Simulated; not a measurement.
Consider MgSnO₃.

Space group R-3; the calculation finds a residual pressure of about 6 GPa at this fixed cell. The cell comes from a database of computed structures, not from a measurement.

```xyz
30
Lattice="5.2718 0.0000 0.0000 -2.6359 4.5655 0.0000 0.0000 0.0000 14.0996" Properties=species:S:1:pos:R:3 pbc="T T T"
Mg    2.6359    1.5218   13.7731
Mg    0.0000    0.0000    9.0731
Mg    0.0000    3.0437    4.3733
Mg    2.6359    1.5218    9.7264
Mg    0.0000    0.0000    5.0265
Mg    0.0000    3.0437    0.3265
Sn    0.0000    0.0000   12.0195
Sn    2.6359    1.5218    2.6197
Sn    0.0000    3.0437    7.3197
Sn    2.6359    1.5218    6.7800
Sn    0.0000    3.0437   11.4799
Sn    0.0000    0.0000    2.0801
O     4.4595    1.3593    3.5090
O     1.8236    2.8812    8.2090
O    -0.8123    4.4030   12.9088
O     1.8648    0.1387    8.2090
O    -0.7711    1.6605   12.9088
O     1.8648    3.1823    3.5090
O     1.0525    4.5417   10.5907
O     1.0525    1.4980    1.1909
O    -1.5834    3.0198    5.8907
O     4.2192    1.5456    8.2090
O     1.5834    3.0675   12.9088
O     1.5834    0.0238    3.5090
O     0.7710    1.3832   10.5907
O     3.4070    2.9050    1.1909
O     0.7711    4.4268    5.8907
O     3.4482    0.1625    1.1909
O     0.8123    1.6843    5.8907
O    -1.8236    3.2062   10.5907
```

Computed with DFT PBE, scalar-relativistic, plane waves, PAW.

**How does the converged density differ from a superposition of free atoms?**

O–Sn (2.04 Å): Δρ is +0.04 e/Å³ at the midpoint (close to a masked core, so read it with care).
- Mg–O (2.06 Å): Δρ is +0.05 e/Å³ at the midpoint (close to a masked core, so read it with care).
- Mg–Sn (2.95 Å): Δρ is −0.06 e/Å³ at the midpoint.
- Sn–Sn (3.09 Å): Δρ is −0.04 e/Å³ at the midpoint.
- Over the whole cell, outside the masked cores, the largest gain lies at the edge of the masked core of O, and the largest loss lies at the edge of the masked core of Sn.
- The rearranged charge, half the integral of |Δρ|, is about 0.30 e an atom.
- Bader charges: Mg +1.74, Sn +2.40 and O −1.38 e.

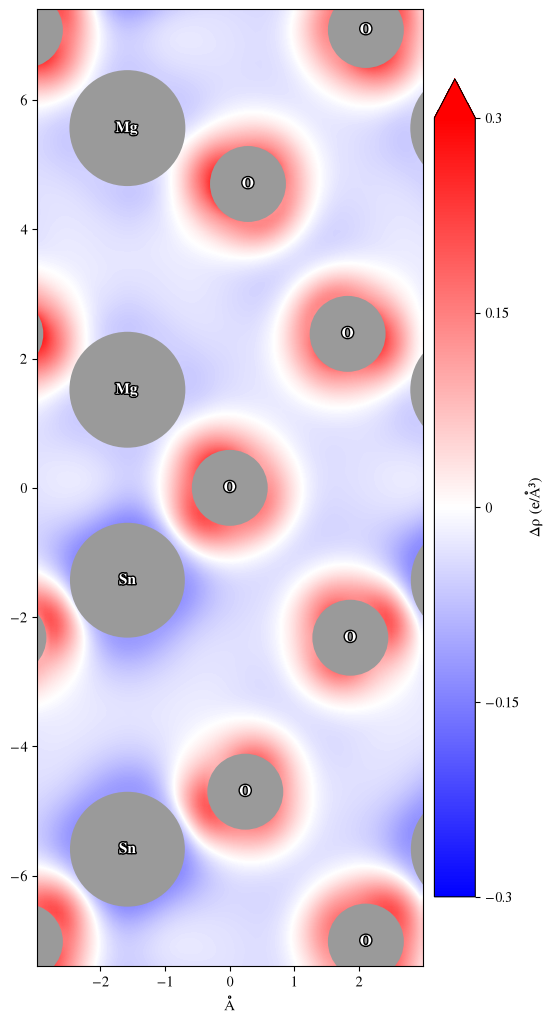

Computed deformation density: a map on the (100) plane of the conventional cell, with grey discs over the atomic cores.

Cores are masked to 0.9 Å (Mg), 0.9 Å (Sn) and 0.6 Å (O).

Core electrons are frozen (PAW), so the fields are smoothed inside the atomic spheres.

Run time: the run behind this (10 atoms in its input) took 3 min of wall time on one thread of Arm Neoverse V2, with a peak memory of 1.3 GiB. The command was `dft run input.yaml --threads 1 --pin off --max-ram 3072MiB --backend cpu --events-out ev --progress --plain --runs-dir out`. The host was shared with other jobs. The program was a development build.
